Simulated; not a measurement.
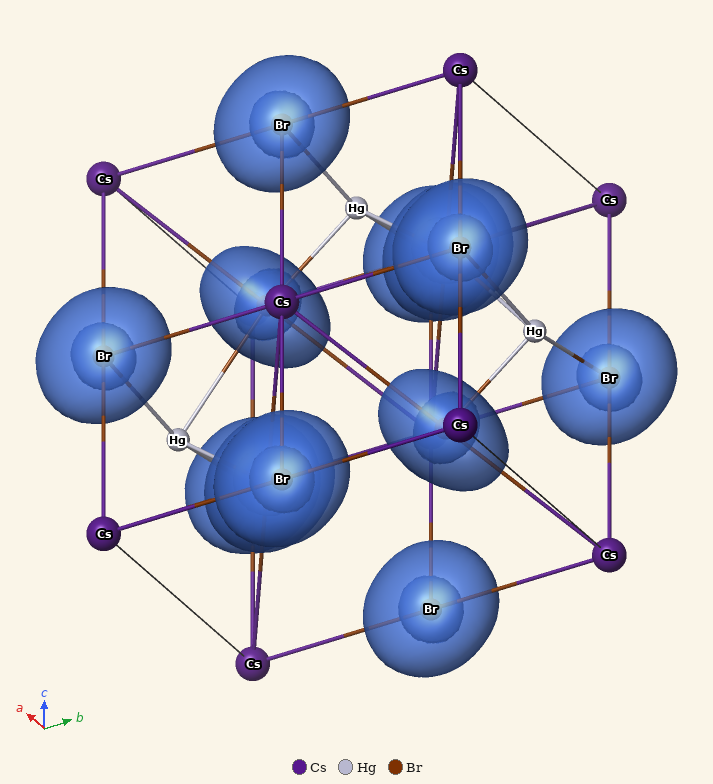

CsHgBr$_{3}$. Isosurface of the ELF at 0.75 (blue), seen at an oblique angle. Only the valence region is drawn (cores and ρ < 0.01 e/Å³ removed). Sticks mark near contacts.

Space group Amm2; changed on purpose from its base cell (atom 2 (Hg) moved by (-0.300, -0.300) A along x and y); not relaxed (largest force 0.4 eV/Å).

The calculation used DFT PBEsol, scalar-relativistic, plane waves, PAW.

In a PAW calculation such maps are meaningful between the atoms, not at the nuclei.

```cif
data_structure
_symmetry_space_group_name_H-M 'P 1'
_symmetry_Int_Tables_number 1
_cell_length_a 5.7700
_cell_length_b 8.1600
_cell_length_c 8.1600
_cell_angle_alpha 90.000
_cell_angle_beta 90.000
_cell_angle_gamma 90.000
_cell_volume 384.20
loop_
_atom_site_label
_atom_site_type_symbol
_atom_site_fract_x
_atom_site_fract_y
_atom_site_fract_z
_atom_site_occupancy
Cs1 Cs 0.00000 0.00000 0.00000 1
Cs2 Cs 0.00000 0.50000 0.50000 1
Hg1 Hg 0.50000 0.00000 0.44801 1
Hg2 Hg 0.50000 0.50000 0.94801 1
Br1 Br 0.50000 0.75000 0.25000 1
Br2 Br 0.50000 0.25000 0.75000 1
Br3 Br 0.50000 0.25000 0.25000 1
Br4 Br 0.50000 0.75000 0.75000 1
Br5 Br 0.00000 0.50000 0.00000 1
Br6 Br 0.00000 0.00000 0.50000 1
```

Q: Describe the localisation domains.

A: At this value the surface marks out six regions wrapped around Br (the valence shell of each), counted in one cell of 10 atoms. Regions shared between cells count once. Along the contacts the grid gives the following. Hg–Br (2.60 Å): the ELF is about 0.30 at the midpoint. Cs–Br (4.08 Å): the ELF is about 0 at the midpoint: no localised pair shows between them.

Q: Metal or insulator at this level of theory?

A: It has no gap at the Fermi level in this calculation.

Cost: the PBEsol single point behind this (5 atoms in its input) took 85 s of wall time on one thread of Arm Neoverse V1, with a peak memory of 0.68 GiB. Launch command: `dft run input.yaml --threads 1 --pin off --max-ram 2560MiB --backend cpu --events-out ev --progress --plain --runs-dir out`. The host was shared with other jobs. The program was a development build.
